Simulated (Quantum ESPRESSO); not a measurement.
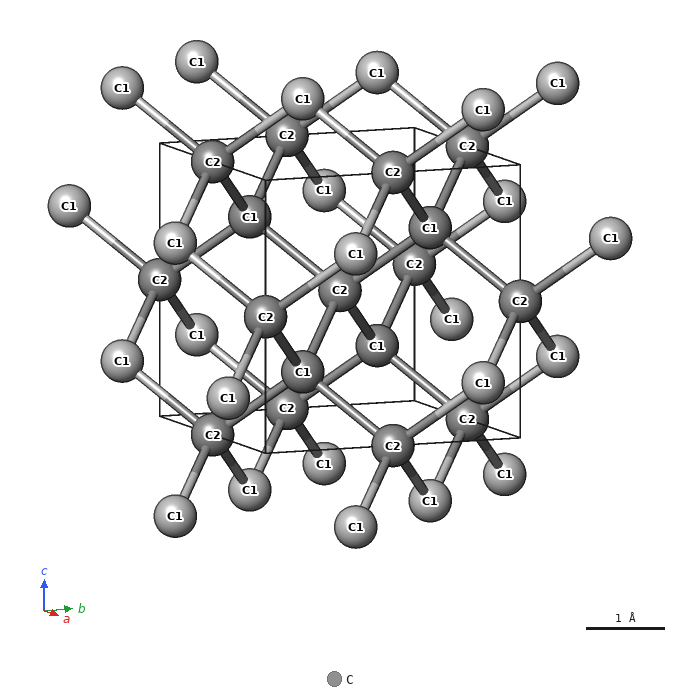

Fig. 1: The structure (ball-and-stick view of the cell 4 times as large as that of the calculation, set on its symmetry axes, seen slightly off an axis; neighbours outside the cell are drawn fainter; atoms are numbered from 1 in the order of the input). An atom can appear more than once, as a periodic image. Near neighbours in the periodic cell (some may lie outside the picture): C has 4 C at 1.54 Å.

## Electronic-structure run of C

System: C (Fd-3m, 2 atoms in the cell).
Method: Kohn-Sham DFT of a periodic cell, r2SCAN, SG15 PBE 1.2, no spin polarisation (Quantum ESPRESSO 7.5).

The structure derives from an entry of the Crystallography Open Database.

The input
```
&CONTROL
  calculation = 'scf'
  prefix = 'pwscf'
  outdir = './tmp'
  pseudo_dir = './pseudo'
  tprnfor = .true.
  tstress = .true.
  disk_io = 'low'
/
&SYSTEM
  ibrav = 0
  nat = 2
  ntyp = 1
  ecutwfc = 88
  nbnd = 9
  input_dft = 'r2scan'
  occupations = 'smearing'
  smearing = 'fd'
  degauss = 0.00367493
  nosym = .true.
/
&ELECTRONS
  conv_thr = 1d-08
  electron_maxstep = 120
  mixing_beta = 0.5
/
ATOMIC_SPECIES
C     12.0110 C_ONCV_PBE-1.2.upf
CELL_PARAMETERS angstrom
   0.0000000000    1.7833700000    1.7833700000
   1.7833700000    0.0000000000    1.7833700000
   1.7833700000    1.7833700000    0.0000000000
ATOMIC_POSITIONS crystal
C      0.7500000000    0.7500000000    0.7500000000
C      0.5000000000    0.5000000000    0.5000000000
K_POINTS automatic
10 10 10 0 0 0
```

File bands.in
```
&CONTROL
  calculation = 'bands'
  prefix = 'pwscf'
  outdir = './tmp'
  pseudo_dir = './pseudo'
  disk_io = 'low'
  verbosity = 'high'
/
&SYSTEM
  ibrav = 0
  nat = 2
  ntyp = 1
  ecutwfc = 88
  nbnd = 9
  input_dft = 'r2scan'
  occupations = 'smearing'
  smearing = 'fd'
  degauss = 0.00367493
  nosym = .true.
/
&ELECTRONS
  conv_thr = 1d-08
  electron_maxstep = 120
  mixing_beta = 0.5
  diago_full_acc = .true.
  startingwfc = 'random'
/
ATOMIC_SPECIES
C     12.0110 C_ONCV_PBE-1.2.upf
CELL_PARAMETERS angstrom
   0.0000000000    1.7833700000    1.7833700000
   1.7833700000    0.0000000000    1.7833700000
   1.7833700000    1.7833700000    0.0000000000
ATOMIC_POSITIONS crystal
C      0.7500000000    0.7500000000    0.7500000000
C      0.5000000000    0.5000000000    0.5000000000
K_POINTS crystal
60
 0.0000000000  0.0000000000  0.0000000000 1
 0.0625000000  0.0000000000  0.0625000000 1
 0.1250000000  0.0000000000  0.1250000000 1
 0.1875000000  0.0000000000  0.1875000000 1
 0.2500000000  0.0000000000  0.2500000000 1
 0.3125000000  0.0000000000  0.3125000000 1
 0.3750000000  0.0000000000  0.3750000000 1
 0.4375000000  0.0000000000  0.4375000000 1
 0.5000000000  0.0000000000  0.5000000000 1
 0.5000000000  0.0625000000  0.5625000000 1
 0.5000000000  0.1250000000  0.6250000000 1
 0.5000000000  0.1875000000  0.6875000000 1
 0.5000000000  0.2500000000  0.7500000000 1
 0.4375000000  0.3125000000  0.7500000000 1
 0.3750000000  0.3750000000  0.7500000000 1
 0.3375000000  0.3375000000  0.6750000000 1
 0.3000000000  0.3000000000  0.6000000000 1
 0.2625000000  0.2625000000  0.5250000000 1
 0.2250000000  0.2250000000  0.4500000000 1
 0.1875000000  0.1875000000  0.3750000000 1
 0.1500000000  0.1500000000  0.3000000000 1
 0.1125000000  0.1125000000  0.2250000000 1
 0.0750000000  0.0750000000  0.1500000000 1
 0.0375000000  0.0375000000  0.0750000000 1
 0.0000000000  0.0000000000  0.0000000000 1
 0.0625000000  0.0625000000  0.0625000000 1
 0.1250000000  0.1250000000  0.1250000000 1
 0.1875000000  0.1875000000  0.1875000000 1
 0.2500000000  0.2500000000  0.2500000000 1
 0.3125000000  0.3125000000  0.3125000000 1
 0.3750000000  0.3750000000  0.3750000000 1
 0.4375000000  0.4375000000  0.4375000000 1
 0.5000000000  0.5000000000  0.5000000000 1
 0.5250000000  0.4500000000  0.5250000000 1
 0.5500000000  0.4000000000  0.5500000000 1
 0.5750000000  0.3500000000  0.5750000000 1
 0.6000000000  0.3000000000  0.6000000000 1
 0.6250000000  0.2500000000  0.6250000000 1
 0.5833333333  0.2500000000  0.6666666667 1
 0.5416666667  0.2500000000  0.7083333333 1
 0.5000000000  0.2500000000  0.7500000000 1
 0.5000000000  0.2857142857  0.7142857143 1
 0.5000000000  0.3214285714  0.6785714286 1
 0.5000000000  0.3571428571  0.6428571429 1
 0.5000000000  0.3928571429  0.6071428571 1
 0.5000000000  0.4285714286  0.5714285714 1
 0.5000000000  0.4642857143  0.5357142857 1
 0.5000000000  0.5000000000  0.5000000000 1
 0.4821428571  0.4821428571  0.5357142857 1
 0.4642857143  0.4642857143  0.5714285714 1
 0.4464285714  0.4464285714  0.6071428571 1
 0.4285714286  0.4285714286  0.6428571429 1
 0.4107142857  0.4107142857  0.6785714286 1
 0.3928571429  0.3928571429  0.7142857143 1
 0.3750000000  0.3750000000  0.7500000000 1
 0.6250000000  0.2500000000  0.6250000000 1
 0.5937500000  0.1875000000  0.5937500000 1
 0.5625000000  0.1250000000  0.5625000000 1
 0.5312500000  0.0625000000  0.5312500000 1
 0.5000000000  0.0000000000  0.5000000000 1
```

Hardware: 1 thread of Arm Neoverse V1, 24 GiB of memory available, shared host.

Run as:
```bash
OMP_NUM_THREADS=1 pw.x -in pw.in > pw.out
OMP_NUM_THREADS=1 pw.x -in bands.in > bands.out
```

The program's output
```
This program is part of the open-source Quantum ESPRESSO suite
     for quantum simulation of materials; please cite
         "P. Giannozzi et al., J. Phys.:Condens. Matter 21 395502 (2009);
         "P. Giannozzi et al., J. Phys.:Condens. Matter 29 465901 (2017);
         "P. Giannozzi et al., J. Chem. Phys. 152 154105 (2020);
          URL
     in publications or presentations arising from this work. More details at

     IMPORTANT: XC functional enforced from input :
     Exchange-correlation= R2SCAN
                           (   0   0   0   0   0 497 498)
     Any further DFT definition will be discarded
     Please, verify this is what you really want

     G-vector sticks info
     --------------------
     sticks:   dense  smooth     PW     G-vecs:    dense   smooth      PW
     Sum         559     559    187                 8609     8609    1639

     Using Slab Decomposition

     bravais-lattice index     =            0
     lattice parameter (alat)  =       4.7660  a.u.
     unit-cell volume          =      76.5510 (a.u.)^3
     number of atoms/cell      =            2
     number of atomic types    =            1
     number of electrons       =         8.00
     number of Kohn-Sham states=            9
     kinetic-energy cutoff     =      88.0000  Ry
     charge density cutoff     =     352.0000  Ry
     scf convergence threshold =      1.0E-08
     mixing beta               =       0.5000
     number of iterations used =            8  plain     mixing
     Exchange-correlation= R2SCAN
                           (   0   0   0   0   0 497 498)

     celldm(1)=   4.766014  celldm(2)=   0.000000  celldm(3)=   0.000000
     celldm(4)=   0.000000  celldm(5)=   0.000000  celldm(6)=   0.000000

     crystal axes: (cart. coord. in units of alat)
               a(1) = (   0.000000   0.707107   0.707107 )
               a(2) = (   0.707107   0.000000   0.707107 )
               a(3) = (   0.707107   0.707107   0.000000 )

     reciprocal axes: (cart. coord. in units 2 pi/alat)
               b(1) = ( -0.707107  0.707107  0.707107 )
               b(2) = (  0.707107 -0.707107  0.707107 )
               b(3) = (  0.707107  0.707107 -0.707107 )

     PseudoPot. # 1 for C  read from file:
     C_ONCV_PBE-1.2.upf
     Pseudo is Norm-conserving, Zval =  4.0
     Generated using ONCVPSP code by D. R. Hamann
     Using radial grid of  602 points,  4 beta functions with:
                l(1) =   0
                l(2) =   0
                l(3) =   1
                l(4) =   1

     atomic species   valence    mass     pseudopotential
     C                 4.00    12.01100     C ( 1.00)

     No symmetry found

   Cartesian axes

     site n.     atom                  positions (alat units)
         1        C      tau(   1) = (   1.0606602   1.0606602   1.0606602  )
         2        C      tau(   2) = (   0.7071068   0.7071068   0.7071068  )

     number of k points=   504  Fermi-Dirac smearing, width (Ry)=  0.0037

     Number of k-points >= 100: set verbosity='high' to print them.

     Dense  grid:     8609 G-vectors     FFT dimensions: (  30,  30,  30)

     WARNING: libxc functional with ID  497 depends
      on external parameters: check the user_guide of
      QE if you need to modify them or to check their
      default values.

     WARNING: libxc functional with ID  498 depends
      on external parameters: check the user_guide of
      QE if you need to modify them or to check their
      default values.

     Initial potential from superposition of free atoms

     starting charge       7.9861, renormalised to       8.0000
     Starting wfcs are random

     Self-consistent Calculation

     iteration #  1     ecut=    88.00 Ry     beta= 0.50
     Davidson diagonalization with overlap
     ethr =  1.00E-02,  avg # of iterations =  8.4

     total energy              =     -22.73243623 Ry
     estimated scf accuracy    <       2.06035780 Ry

     iteration #  2     ecut=    88.00 Ry     beta= 0.50
     Davidson diagonalization with overlap
     ethr =  1.00E-02,  avg # of iterations =  1.0

     total energy              =     -22.74917118 Ry
     estimated scf accuracy    <       0.56560924 Ry

     iteration #  3     ecut=    88.00 Ry     beta= 0.50
     Davidson diagonalization with overlap
     ethr =  7.07E-03,  avg # of iterations =  1.0

     total energy              =     -22.75059515 Ry
     estimated scf accuracy    <       0.00295134 Ry

     iteration #  4     ecut=    88.00 Ry     beta= 0.50
     Davidson diagonalization with overlap
     ethr =  3.69E-05,  avg # of iterations =  3.3

     total energy              =     -22.75069060 Ry
     estimated scf accuracy    <       0.00036707 Ry

     iteration #  5     ecut=    88.00 Ry     beta= 0.50
     Davidson diagonalization with overlap
     ethr =  4.59E-06,  avg # of iterations =  2.4

     total energy              =     -22.75069433 Ry
     estimated scf accuracy    <       0.00000202 Ry

     iteration #  6     ecut=    88.00 Ry     beta= 0.50
     Davidson diagonalization with overlap
     ethr =  2.53E-08,  avg # of iterations =  1.8

     total energy              =     -22.75069456 Ry
     estimated scf accuracy    <       0.00000016 Ry

     iteration #  7     ecut=    88.00 Ry     beta= 0.50
     Davidson diagonalization with overlap
     ethr =  1.97E-09,  avg # of iterations =  1.4

     total energy              =     -22.75069458 Ry
     estimated scf accuracy    <       0.00000001 Ry

     iteration #  8     ecut=    88.00 Ry     beta= 0.50
     Davidson diagonalization with overlap
     ethr =  1.27E-10,  avg # of iterations =  1.7

     End of self-consistent calculation

     Number of k-points >= 100: set verbosity='high' to print the bands.

     the Fermi energy is    15.7558 ev

!    total energy              =     -22.75069458 Ry
     estimated scf accuracy    <          8.8E-10 Ry
     smearing contrib. (-TS)   =       0.00000000 Ry
     internal energy E=F+TS    =     -22.75069458 Ry

     The total energy is F=E-TS. E is the sum of the following terms:
     one-electron contribution =       7.97268061 Ry
     hartree contribution      =       1.93542332 Ry
     xc contribution           =      -7.08411001 Ry
     ewald contribution        =     -25.57468850 Ry

     convergence has been achieved in   8 iterations

     Forces acting on atoms (cartesian axes, Ry/au):

     atom    1 type  1   force =    -0.00000012   -0.00000002   -0.00000019
     atom    2 type  1   force =     0.00000012    0.00000002    0.00000019

     Total force =     0.000000     Total SCF correction =     0.000000
     SCF correction compared to forces is large: reduce conv_thr to get better values

     Computing stress (Cartesian axis) and pressure

          total   stress  (Ry/bohr**3)                   (kbar)     P=      -23.95
  -0.00016280   0.00000000   0.00000000          -23.95        0.00        0.00
   0.00000000  -0.00016280   0.00000000            0.00      -23.95        0.00
   0.00000000   0.00000000  -0.00016280            0.00        0.00      -23.95

=------------------------------------------------------------------------------=
   JOB DONE.
=------------------------------------------------------------------------------=
```

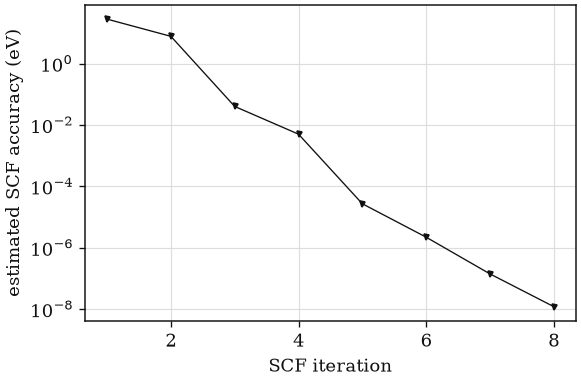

Fig. 2: Convergence of the self-consistent field: estimated SCF accuracy against the iteration. The field takes 8 iterations in all.

Summary

- outcome: converged
- space group (tolerance 0.01 Å): Fd-3m (227)
- electrons treated: 8
- free energy: −309.5390 eV
- Fermi energy: 15.756 eV
- gap on the k-point mesh: 4.30 eV
- gap on the band path: 4.26 eV
- pressure: −2.39 GPa
- largest force (length of the vector): under 0.001 eV/Å
- wall time: 4.1 min
- peak memory: 0.11 GiB

Further notes kept with the run: potentials made for another functional. Notes on the run: SCF correction compared to forces is large. Points of doubt noted for this run: potentials made for another functional.
